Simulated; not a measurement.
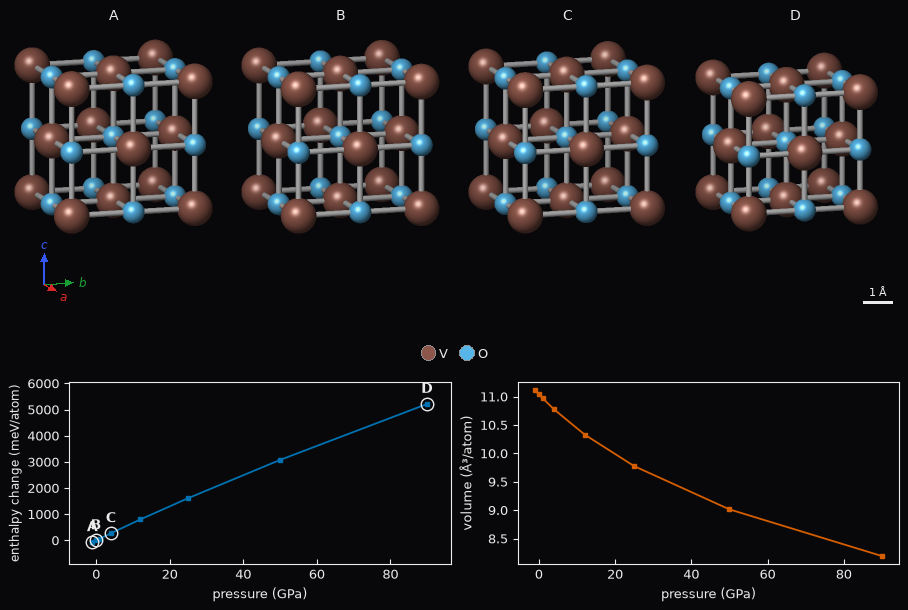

Members of a series of calculations on crystalline VO (set up in Fm-3m), marked on the first curve. A ball-and-stick model of the conventional cell (4 times the calculation's cell), seen slightly off an axis. Lengths and directions refer to the drawn axes.

Level of theory: DFT PBE+U, scalar-relativistic, plane waves, PAW. (plane-wave cutoff 420 eV; occupations gaussian; smearing width 0.02 eV; U V 3.25 eV; collinear spin) The k-mesh is chosen for each cell (10×10×10, 12×12×12, 16×16×16).

Question: How does the crystal respond to pressure?

Answer: The structure is relaxed at several pressures. A (pressure −1.0 GPa): enthalpy change −69.2 meV/atom, volume 11.12 Å³ per atom. B (pressure 0.0 GPa): enthalpy change 0.0 meV/atom, volume 11.04 Å³ per atom. C (pressure 4.0 GPa): enthalpy change 272 meV/atom, volume 10.78 Å³ per atom. D (pressure 90.0 GPa): enthalpy change 5218 meV/atom, volume 8.19 Å³ per atom. The rest compares A with D. The drawn cell changes as follows: a = b = c 4.463 → 4.032 Å (−9.7 %); the volume changes by −26.3 %. Among the bonded contacts that change: O–V 2.232 → 2.016 Å.

Timing: 8 of the runs behind this (inputs of 2 atoms) took 8.5 to 29 s of wall time each (median 16 s), on one thread (processor not recorded). Of these: PBE+U cell relaxation, 17 s. The program was a development build.
